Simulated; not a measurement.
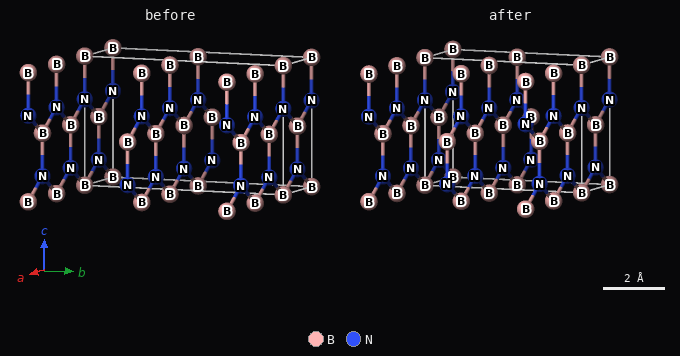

The structure of a crystal of BN (set up in Fmm2) before (left) and after (right) a relaxation, at one scale.

A ball-and-stick model of the conventional cell (4 times the calculation's cell), repeated 3 × 1 × 1 with one cell outlined, seen slightly off an axis. Lengths and directions refer to the drawn axes.

Case: relaxed at 13 GPa.

Theory: DFT PBEsol, scalar-relativistic, plane waves, PAW. (plane-wave cutoff 420 eV; k-point mesh 12 × 12 × 12; occupations fixed; target pressure 13 GPa; no spin polarisation; cell and atoms relaxed; force threshold 0.001 eV/Å; at most 60 steps)

What changed between the two?

The run was cut off at its time limit before it had confirmed the relaxation, so the last structure need not be the relaxed one. The atoms keep their places relative to the cell (all moves are under 0.005 Å). The drawn cell changes as follows: a 2.505 → 2.487 Å (−0.7 %), b 7.140 → 5.631 Å (−21.1 %), c 4.336 → 4.282 Å (−1.2 %); the volume changes by −22.6 %. Some distances before and after: B–N 1.446 → 1.432 Å. The space group stays Fmm2 (No. 42). The energy rises by 0.106 eV per cell of the calculation in 9 accepted moves (10 points after the start). With the target pressure of 13 GPa, the enthalpy E + pV changes by −0.250 eV per cell of the calculation. The pressure goes from 0.00 to 13.00 GPa. The SCF was repeated once at an unchanged geometry on a basis and grid sized afresh for the cell, which shifted the energy by 4.7 meV per cell of the calculation at most.

The PBEsol cell relaxation behind this (2 atoms in its input) was stopped at its time limit after 44 s of wall time on one thread (processor not recorded). The program was a development build.
